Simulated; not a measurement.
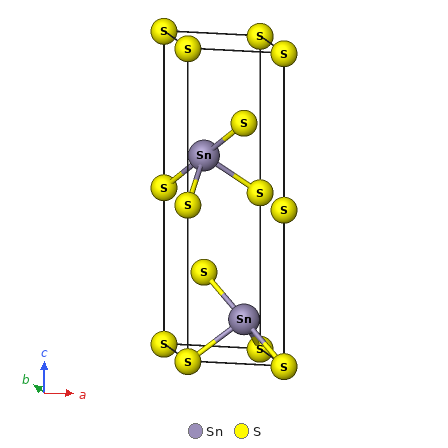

System: interstitial (added S) in SnS₂. The picture shows the cell.

Structure:
```xyz
6
Lattice="3.6685 0.0000 0.0000 -1.8343 3.1770 0.0000 0.0000 0.0000 11.6527" Properties=species:S:1:pos:R:3 pbc="T T T"
Sn    0.0000    2.1180    7.2841
Sn    1.8342    1.0590    1.4578
S     1.8342    1.0590    8.7617
S     0.0000    2.1180    2.9353
S     0.0000    0.0000   11.6294
S     0.0000    0.0000    5.8030
```

Computed with an electronic-structure code: charge states of a point defect in a periodic supercell, each relaxed, energies over the elements' standard states with the Fermi level at the host's valence band top, point-charge and potential alignment terms added, no band filling term, levels over that top; plane waves with PAW datasets; energies extrapolated to zero smearing. Level: PBE with D3(BJ), allowed.

host atoms in supercell 24; wave cutoff 420 eV; k mesh 2×2×2; occupations Gaussian; smearing width 0.01 eV; k shift (0, 0, 0) (mesh steps); start displacement 0.06 Å; defect kind interstitial; added element S; defect place (0.3125, 0.625, 0.875) (fraction of the host cell vector); host gap 1.074 eV; static dielectric xx yy zz (18.94, 18.94, 7.14).

Describe the result: the formation energy of each charge state against the Fermi level.

Of the charges run, 0 is the lowest at every Fermi level in the gap, so no transition level between them lies inside it. Of the charges run, the lowest is 0 at the valence band top, 0 at mid-gap and 0 at the conduction band bottom, 1.07 eV higher. With the Fermi level at mid-gap the formation energy is 1.8 eV against the elements' standard states.

| charge | formation energy with the Fermi level at the valence band top (eV) |
| --- | --- |
| 0 | 1.76 |
| −1 | 2.92 |
| −2 | 4.13 |

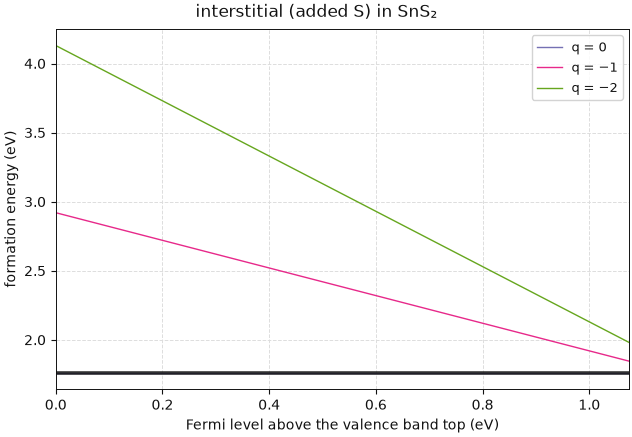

The thick line follows the lowest charge state; the axis spans the host's computed gap.

Limits of the calculation: a crossing between the sampled k points may be missed; bands overlap; charged cell in a neutralising background; coarse k mesh; narrow smearing for a metal; potential alignment in doubt; random start near the defect, other minima possible; small supercell; starting moments lost.

Wall time of the runs: PBE+D3(BJ) single point (24 atoms), 5.9 s on 4 threads of Arm Neoverse V2; PBE+D3(BJ) relaxation (3 runs, 25 atoms), 2.3 to 5.9 min each on 4 threads of Arm Neoverse V1. Launch command: `dft run input.yaml --threads 4 --pin off --max-ram 10240MiB --backend cpu --events-out ev --progress --plain --runs-dir out`. Each time covers all that its run computed. The machines were shared with other jobs. The program was a development build.
